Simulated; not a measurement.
System: BaTiO₃, space group Amm2 (No. 38).

Starting cell:
```yaml
crystal:
  lattice:
    - [3.97239, 0.00000, 0.00000]
    - [0.00000, 2.89056, 2.91590]
    - [0.00000, -2.89056, 2.91590]
  atoms:
    - { symbol: Ba, position: [0.00000, 0.01160, 0.01160] }
    - { symbol: Ti, position: [0.50000, 0.52781, 0.52781] }
    - { symbol: O, position: [0.00000, 0.48729, 0.48729] }
    - { symbol: O, position: [0.50000, 0.49316, 0.97637] }
    - { symbol: O, position: [0.50000, 0.97637, 0.49316] }
```

Input of one of the runs behind the figure:
```
crystal:
  lattice:
    - [3.9841, 0.0, 0.0]
    - [0.0, 2.83705, 2.8458]
    - [0.0, -2.83705, 2.8458]
  atoms:
    - { symbol: Ba, position: [0.0, 0.0, 0.0] }
    - { symbol: Ti, position: [0.5, 0.5079, 0.5079] }
    - { symbol: O, position: [0.0, 0.4921, 0.4921] }
    - { symbol: O, position: [0.5, 0.50251, 0.99371] }
    - { symbol: O, position: [0.5, 0.99371, 0.50251] }
basis:
  ecutwfc: 420
kpoints:
  mp_grid: { grid: [8, 8, 8] }
hamiltonian:
  xc: pbe
scf:
  occupations: { method: gaussian, width: 0.02 }
output:
  forces: true
  stress: true
  eigenvalues: true
relax:
  adjacent_minimum: "off"
  f_tol: 0.005
  max_steps: 80
  cell: { stress_tol: 0.05 }
```

Command:
```bash
dft run input.yaml --threads 1 --pin off --max-ram 2560MiB --backend cpu --events-out ev --progress --plain --runs-dir out
```

Computed with an electronic-structure code: third-order Birch-Murnaghan fit to density functional energies at scaled volumes of the given relaxed cell, shape and atoms relaxed at each volume (as far as symmetry leaves them free); energies count from the fitted minimum; plane waves with PAW datasets, Γ-centred k mesh. Level: PBE, no spin polarisation.

```csv
setting,value
wave cutoff,420 eV
k mesh,8×8×8
occupations,Gaussian
smearing width,0.02 eV
```

What does the calculation give for the energy above the minimum against volume? The volume takes the values 12.589, 12.991, 13.393, 13.794, 14.196 Å³/atom.

A third-order Birch–Murnaghan fit gives V0 = 13.40 Å³/atom, B0 = 87 GPa. The energy above the minimum is 16.3 meV/atom at volume 12.589 Å³/atom and 10.6 meV/atom at 14.196 Å³/atom; the lowest computed point is at volume 13.393 Å³/atom (0.0 meV/atom).

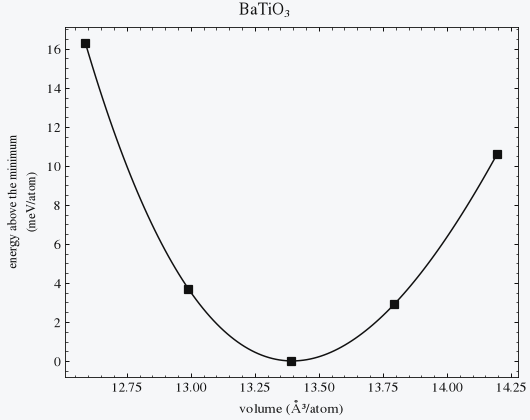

Keep in mind: pressure derivative unusual.

Cost: 4 of the runs behind this (PBE fixed-volume relaxation; inputs of 5 atoms) took 64 to 75 s of wall time each, on one thread of Intel Xeon 6975P-C (Granite Rapids). The hosts were shared, so the times are rough. The program was a development build.
